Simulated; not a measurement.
System: AlIr, space group Pm-3m (No. 221).

Starting cell:
```xyz
2
Lattice="2.9946 0.0000 0.0000 0.0000 2.9946 0.0000 0.0000 0.0000 2.9946" Properties=species:S:1:pos:R:3 pbc="T T T"
Al    0.0000    0.0000    0.0000
Ir    1.4973    1.4973    1.4973
```

How it was computed, with an electronic-structure code: periodic Kohn-Sham DFT of a crystal at fixed atoms, scaled to the stated factor times the given cell; pressure positive in compression. Level: PBE.

- method: frozen-core PAW
- relativity: scalar
- k mesh: 14×14×14
- occupations: Fermi–Dirac
- smearing width: 0.05 eV
- wave cutoff: 420 eV
- PAW set: soft_2

V(given) is 13.43 Å³/atom.

Describe the result: the pressure against V/V(given). The V/V(given) takes the values 0.96, 0.98, 1.00, 1.02, 1.04.

The pressure falls from 16.4 GPa at V/V(given) 0.96 to −4.0 GPa at 1.04, and changes sign near 1.02. The volume at zero pressure from a fit of the pressures is 13.7 Å³/atom. The bulk modulus from that fit is 230 GPa.

```
V/V(given)  pressure (GPa)
      0.96            16.4
      0.98            10.4
      1.00             5.1
      1.02             0.3
      1.04            -4.0
```

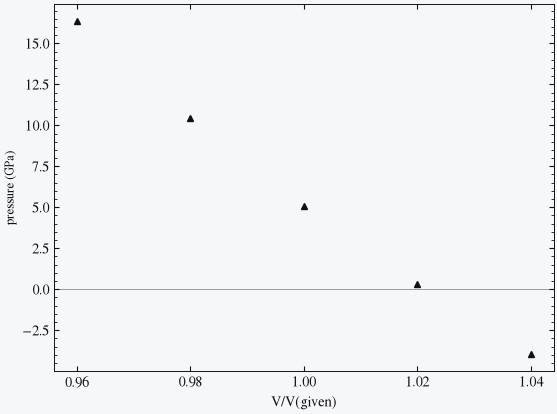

Limits of the calculation: no spin-orbit coupling on heavy atoms.

Run times: 5 timed runs behind this (inputs of 2 atoms) needed 2.2 to 13 s of wall time each (median 2.4 s), on one thread of Intel Xeon Platinum 8581C (Emerald Rapids). Launch command: `dft run input.yaml --threads 1 --pin off --max-ram 2048MiB --backend cpu --events-out ev --progress --plain --runs-dir out`. The hosts were shared with other jobs. The program was a development build.
